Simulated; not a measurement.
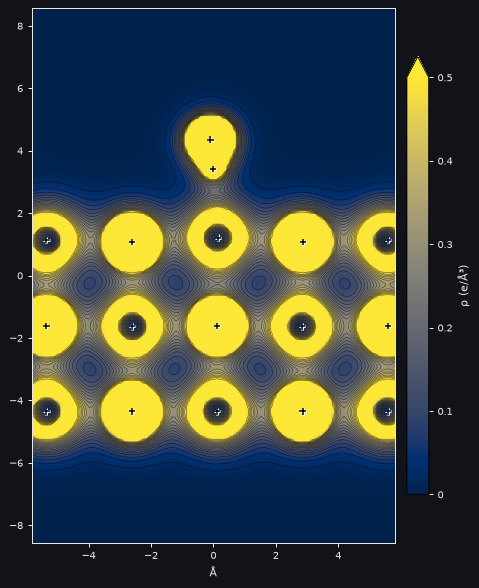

The valence pseudo-density on a plane through atoms (crosses mark nuclei in the plane).

Method: DFT PBE+D3(BJ), scalar-relativistic, plane waves, PAW.

Candidates:
A. In₁₂P₁₂HF (slab), a = 7.73 Å, b = 7.73 Å, c = 23.47 Å, α = 90.00°, β = 90.00°, γ = 90.00°. 
B. InP (slab), a = 7.73 Å, b = 7.73 Å, c = 21.47 Å, α = 90.00°, β = 90.00°, γ = 90.00°. 

Question: Which system is this?

Answer: Candidate A: In₁₂P₁₂HF on the (11̄0) plane of the calculation cell, a cut from vacuum to vacuum, which holds In, P, F and H. F–H (0.96 Å): the density is about 4.4 e/Å³ at the midpoint. In–P (2.71 Å): ρ is about 0.32 e/Å³ halfway.

Run times: of two timed runs behind this (PBE+D3(BJ) relaxation), the shorter needed 69 s of wall time and the longer 7.3 min, on 4 threads of Arm Neoverse V1 or Intel Xeon Platinum 8375C (Ice Lake). Shared hosts; development build.
